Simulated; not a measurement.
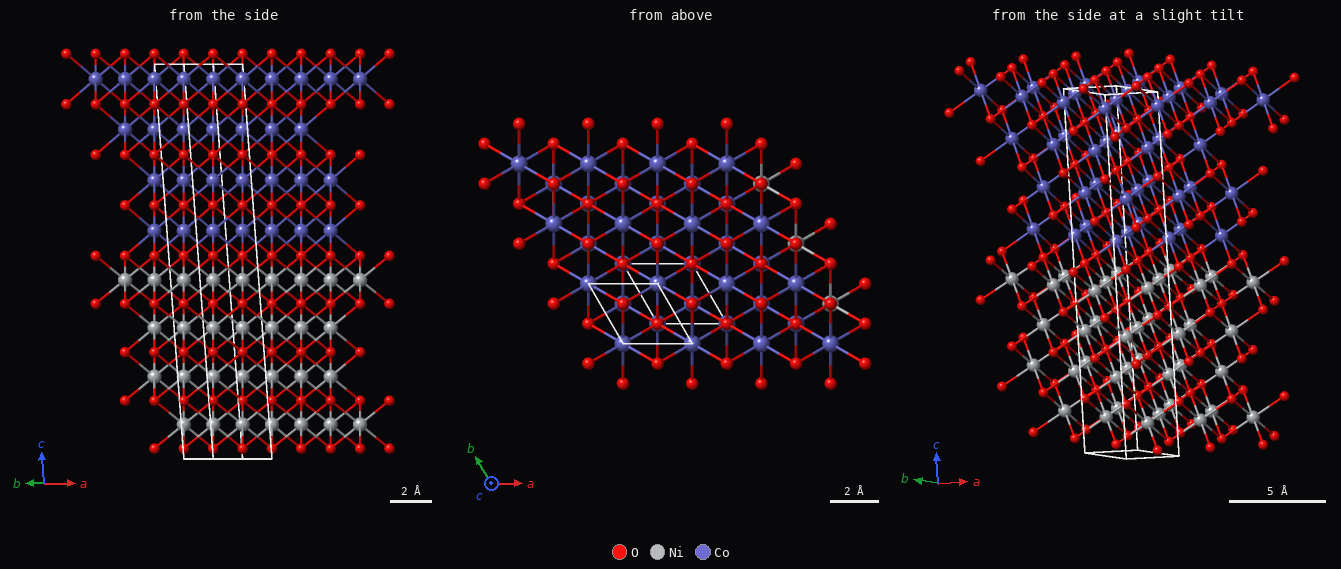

A ball-and-stick picture of a periodic stack of two materials, seen from the side, from above and from the side at a slight tilt; the box is the simulation cell in a reduced setting, and 3×3 cells are drawn in the plane (a layer on the cell's face shows at both ends).

Question: What is joined to what, and on which faces?

Answer: NiO (1 1 1) (Fm-3m, 8 atoms) and CoO (1 1 1) (Fm-3m, 8 atoms).

Question: Give the in-plane cell and the period of the stack.

Answer: The in-plane vectors are 2.91 and 2.91 Å long, those of NiO, to which CoO is strained; the stack repeats after 19.6 Å.

The atoms and the stacking vector were relaxed with DFT PBEsol, scalar-relativistic, plane waves, PAW, the in-plane cell held. The two parents, named as they started, are listed structures, not always the stable forms, and thin layers can change their stacking on relaxation.

Time and hardware: the PBEsol cell relaxation behind this (16 atoms in its input) took 17 min of wall time on 2 threads of Intel Xeon 6975P-C (Granite Rapids), with a peak memory of 3.1 GiB. The host was shared, and the program was a development build.
